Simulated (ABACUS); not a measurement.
**A series of single points on AlRu**

System: AlRu (2 atoms in the cell).
Method: Kohn-Sham DFT of a periodic cell, PBE, PseudoDojo NC SR 0.4.1 PBE standard, no spin polarisation (ABACUS 3.10.1).

The 7 runs differ only in the geometry, by an even scaling of the cell at fixed fractional positions. The structure derives from an entry of the Crystallography Open Database.

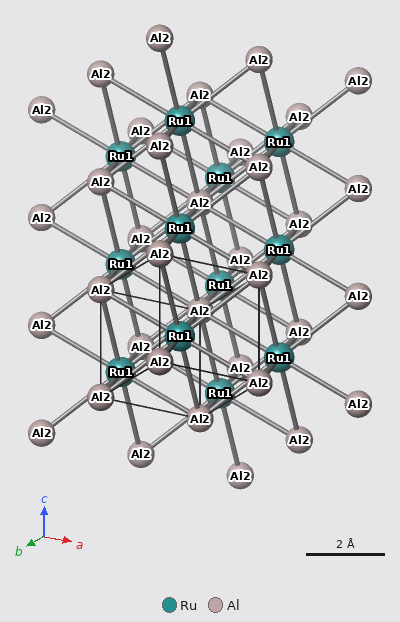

Figure 1. The structure of run 4 (ball-and-stick view of the cell of the calculation, repeated 2 × 2 × 3, seen at an oblique angle; atoms are numbered from 1 in the order of the input).

**The input of run 4**
```
INPUT_PARAMETERS
suffix              AlRu
calculation         scf
basis_type          pw
pseudo_dir          ./
symmetry            1
dft_functional      pbe
ecutwfc             84
pseudo_rcut         10
nspin               1
nbands              14
ks_solver           dav
smearing_method     fd
smearing_sigma      0.00367493
scf_thr             1e-08
scf_nmax            100
mixing_type         broyden
mixing_beta         0.7
cal_force           1
cal_stress          1
kpar                4
```

**File STRU of run 4**
```
ATOMIC_SPECIES
Ru 101.0700 Ru.upf
Al 26.9815 Al.upf

LATTICE_CONSTANT
1.8897261246

LATTICE_VECTORS
2.9916000000 0.0000000000 0.0000000000
0.0000000000 2.9916000000 0.0000000000
0.0000000000 0.0000000000 2.9916000000

ATOMIC_POSITIONS
Direct

Ru
0.0
1
0.5000000000 0.5000000000 0.5000000000 1 1 1

Al
0.0
1
0.0000000000 0.0000000000 0.0000000000 1 1 1
```

**File KPT of run 4**
```
K_POINTS
0
Gamma
9 9 9 0 0 0
```

Command:
```bash
OMP_NUM_THREADS=1 mpirun -np 4 abacus > log
```

Lattice vectors (Å) and fractional positions of run 4:
```
   2.991600    0.000000    0.000000
   0.000000    2.991600    0.000000
   0.000000    0.000000    2.991600
Ru  0.500000  0.500000  0.500000
Al  0.000000  0.000000  0.000000
```

Run 3 differs from it as follows:
```diff
-2.9916000000 0.0000000000 0.0000000000
-0.0000000000 2.9916000000 0.0000000000
-0.0000000000 0.0000000000 2.9916000000
+2.9715215427 0.0000000000 0.0000000000
+0.0000000000 2.9715215427 0.0000000000
+0.0000000000 0.0000000000 2.9715215427
```

**Results, with one run withheld**

```csv
run,volume per atom (Å³),"free energy per atom, from the lowest run given (meV)",pressure (GPa)
1,12.584,49.49,17.69
2,12.851,24.63,12.06
3,13.119,?,?
4,13.387,0.74,2.47
5,13.655,0.00,−1.61
6,13.922,5.73,−5.28
7,14.190,17.26,−8.55
```

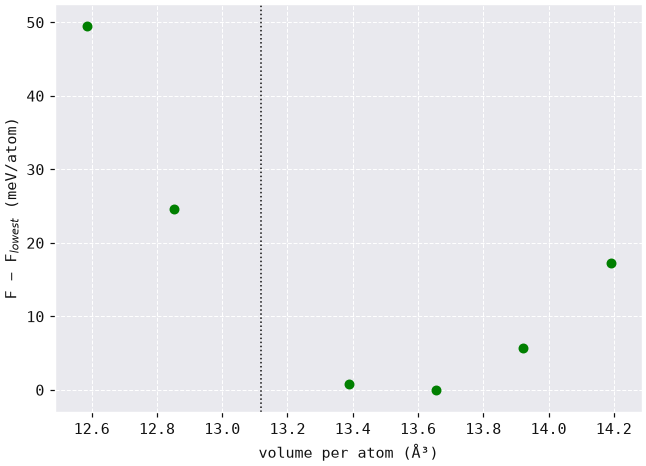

Figure 2. Free energy per atom of the runs given; the dotted line marks run 3.

What should run 3 give?

A cubic polynomial in V^(−2/3) (the Birch–Murnaghan form), fitted to the 6 runs given, misses them by at most 0.01 meV per atom. With x = V^(−2/3) − 0.17715 Å⁻², it reads F = 0.37018 + 1494.9 x + 6.2985e+05 x² + 9.1232e+05 x³ (meV per atom). At run 3 it gives 8.66 meV per atom, and the run itself gives 8.68. The slope of the fit gives a pressure −dF/dV of 7.06 GPa there, and the run prints 7.01 GPa. The fit has its minimum at 13.548 Å³ per atom, where V d²F/dV² gives 204 GPa: the bulk modulus at this level, since symmetry fixes the shape and the positions.

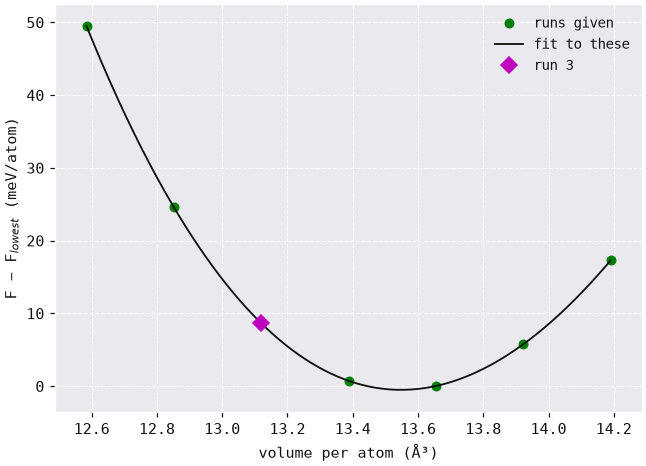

Figure 3. The fit and the withheld run.

**Some lines of the output (run 3)**
```
[...]
                          Volume (Bohr^3) = 177.065
                             Volume (A^3) = 26.2383
 E_Fermi        1.2810767828         17.4299438215
 E_Fermi        1.1305269839         15.3816087233
 E_Fermi        1.2210239713         16.6128834045
 E_Fermi        1.2126686091         16.4992028698
 E_Fermi        1.2132493485         16.5071042348
 E_Fermi        1.2134744994         16.5101675694
 E_KS(sigma->0) -206.8907373696      -2814.8928916481
 E_Fermi        1.2134226980         16.5094627750
 final etot is -2814.9003643 eV
 EFERMI = 16.509462775 eV
 TOTAL-PRESSURE: 70.111106 KBAR
 !FINAL_ETOT_IS -2814.9003642602419859 eV
```

Cost: 7 timed runs behind this (PBE equation of state; inputs of 2 atoms) took 2.8 to 3.3 s of wall time each (median 2.9 s), on 4 MPI ranks of Intel Xeon 6975P-C (Granite Rapids). The hosts were shared, so the times are rough.
